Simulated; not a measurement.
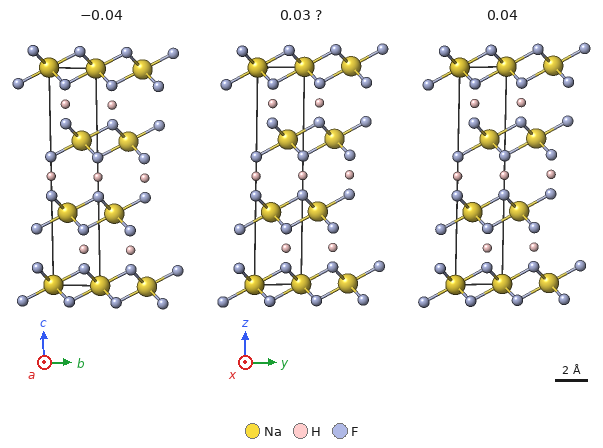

Solid NaHF₂ (R-3m): the cell is strained in shear in the yz plane, with the atoms kept at their fractional coordinates. x, y and z are the Cartesian axes of the input. A ball-and-stick model of the conventional cell (3 times the calculation's cell), repeated 2 × 2 × 1 with one cell outlined, seen along the a axis. Lengths and directions refer to the drawn axes.

These are results of DFT PBEsol, scalar-relativistic, plane waves, PAW, not measurements. (plane-wave cutoff 420 eV; k-point mesh 12 × 12 × 12; occupations gaussian; smearing width 0.05 eV; no spin polarisation). Energies (free energies at the smearing named) are counted from the cell as listed in its source, which wasn't relaxed.

```tsv
engineering shear strain	ΔE (meV/atom)
−0.040	1.57
−0.030	0.88
−0.020	0.39
−0.010	0.10
0.000	0.00
0.010	0.10
0.020	0.39
0.030	?
0.035	1.16
0.040	1.51
```

**One row is withheld. What is its energy?**

A straight line between the two neighbours gives 0.90 meV/atom. A cubic through the four nearest rows (0.010, 0.020, 0.035, 0.040) gives, with Lagrange weights, (−0.0667)(0.10) + (0.3333)(0.39) + (1.0667)(1.16) + (−0.3333)(1.51) = 0.86 meV/atom. The calculation gives 0.86 meV/atom, so the cubic is right to the digits shown and the straight line 0.04 meV/atom too high, as the curve bends upwards here.

The whole profile:

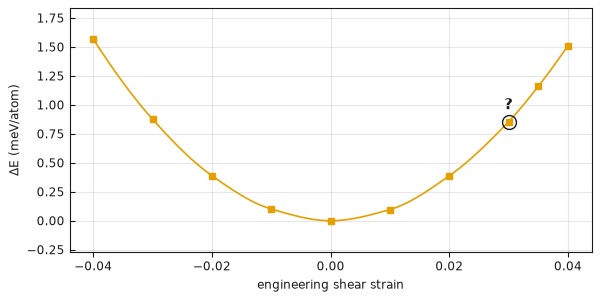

Timing: 10 of the runs behind this (PBEsol single point; inputs of 4 atoms) took 6 to 20 s of wall time each (median 14 s), on one thread of Arm Neoverse V1. Launch command: `dft run input.yaml --threads 1 --pin off --max-ram 2560MiB --backend cpu --events-out ev --progress --plain --runs-dir out`. The hosts were shared, and the program was a development build.
